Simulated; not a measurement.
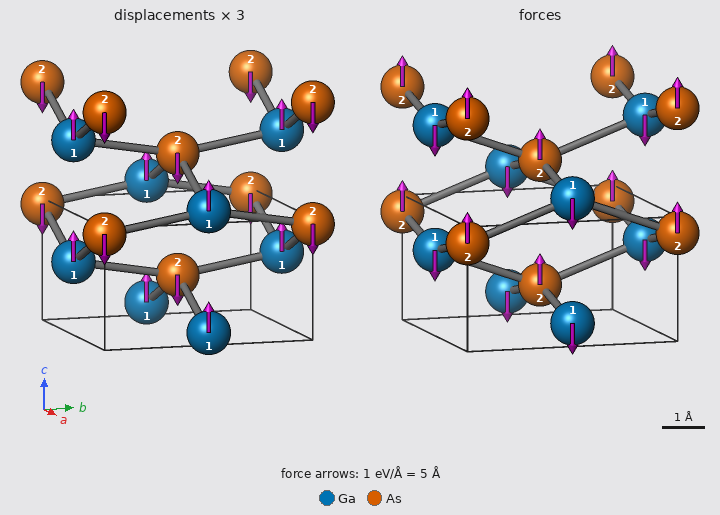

Left: a symmetric starting cell of GaAs, with purple arrows for the displacements applied to it (without the part that the change of the cell carries along). Right: the displaced structure with the computed forces. Besides, the cell is strained by +4.7 % along a, +2.5 % along c, +0.9 % along b (volume +8.2 %). The picture is a ball-and-stick view of the conventional cell (2 times the calculation's cell), repeated 1 × 1 × 2 with one cell outlined, seen slightly off an axis. Lengths and directions refer to the drawn axes.

Computed with DFT PBEsol, scalar-relativistic, plane waves, PAW. (plane-wave cutoff 420 eV; k-point mesh 16 × 16 × 16; occupations gaussian; smearing width 0.1 eV; no spin polarisation)

Describe the distortion and the response.

Atoms are displaced by 0.26 Å relative to the cell: As2 0.26 Å along −c, Ga1 0.26 Å along +c. No relaxation follows. The starting cell wasn't computed here and needn't be at equilibrium, so the pressure needn't be due to the change alone. The pressure is −7.3 GPa (not all of it need come from the change, since the unchanged cell can be under pressure at this level too). The principal stresses (compression positive) are −4.5 GPa along a, −7.9 GPa along c, −9.6 GPa along b. The largest forces, 0.15 eV/Å, act on Ga1 and As2; on Ga1 it points along −c. The forces point straight back along the displacements (cosine −1.00). Near-neighbour distances before and after: As–Ga 2.669 → 2.825 Å, As–Ga 2.688 → 2.652 Å. The space group stays Imm2 (No. 44).

Time and hardware: the PBEsol single point behind this (2 atoms in its input) took 78 s (wall time) on one thread (processor not recorded). The command was `dft run input.yaml --threads 1 --pin off --max-ram 1331MiB --backend cpu --events-out ev --progress --plain --runs-dir out`. The program was a development build.
